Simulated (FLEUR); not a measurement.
System: PbS (space group Fm-3m).

Calculation (FLEUR MaX-R8.1 (later development tree)): all-electron LAPW DFT, no spin polarisation; energies at scaled volumes of the given cell, shape and fractions fixed, counted from the fit's minimum, third-order Birch-Murnaghan fit. All runs: no spin polarisation.

k mesh 8×8×8; occupations Fermi–Dirac; smearing width 0.05 eV; potentials all electron.

Predict the energy against volume, with one curve for each functional. The cases: PBEsol; r2SCAN; LDA.

The fitted equilibrium volumes, smallest first, are LDA 24.943, PBEsol 25.715, r2SCAN 26.688 Å³/atom. The fitted bulk moduli, smallest first, are r2SCAN 57.8, PBEsol 59.1, LDA 63.7 GPa.

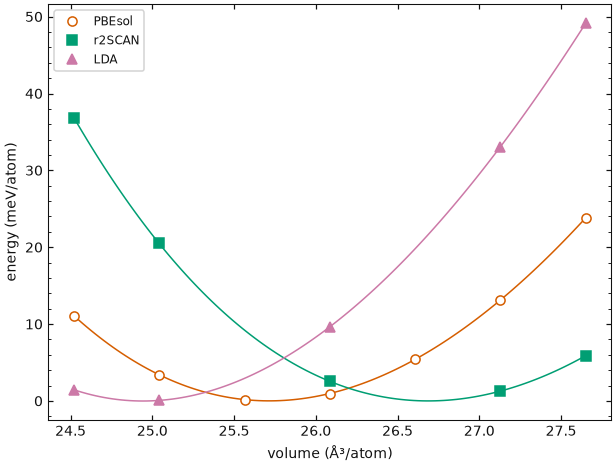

Caveats: spin-orbit coupling left out, heavy elements.
